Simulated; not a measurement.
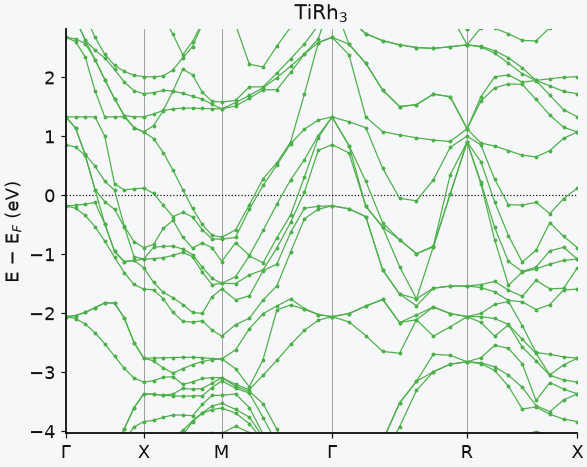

Band structure. Energies are counted from the Fermi level.

**Which Bravais lattice do the labels of the path belong to?**

A simple cubic lattice: the path Γ–X–M–Γ–R–X runs through the special points of its Brillouin zone.

System: TiRh$_{3}$, space group Pm-3m (No. 221), 4 atoms in the cell.

```cif
data_structure
_symmetry_space_group_name_H-M 'Pm-3m'
_symmetry_Int_Tables_number 221
_cell_length_a 3.8220
_cell_length_b 3.8220
_cell_length_c 3.8220
_cell_angle_alpha 90.000
_cell_angle_beta 90.000
_cell_angle_gamma 90.000
_cell_volume 55.83
loop_
_atom_site_label
_atom_site_type_symbol
_atom_site_symmetry_multiplicity
_atom_site_Wyckoff_symbol
_atom_site_fract_x
_atom_site_fract_y
_atom_site_fract_z
_atom_site_occupancy
Rh1 Rh 3 c 0.50000 0.50000 0.00000 1
Ti1 Ti 1 a 0.00000 0.00000 0.00000 1
```

LDA, all-electron LAPW, no spin polarisation, no spin-orbit coupling, 7×7×7 k mesh, Fermi-Dirac smearing of 0.05 eV.

**Is there a gap at the Fermi level?**

A metal: bands cross the Fermi level along this path.

The cell is at −10 GPa in this functional. Bands are joined in order of energy, so crossings between the computed points show as kinks or gaps.

Run time: the LDA band structure behind this (4 atoms in its input) took 21 s on 2 threads of AMD EPYC 7R43 (Zen 3), with a peak memory of 0.45 GiB. The command was `dft run input.yaml --threads 2 --pin off --max-ram 8192MiB --backend cpu --events-out ev --progress --plain --runs-dir out`. The host was shared, and the program was a development build.
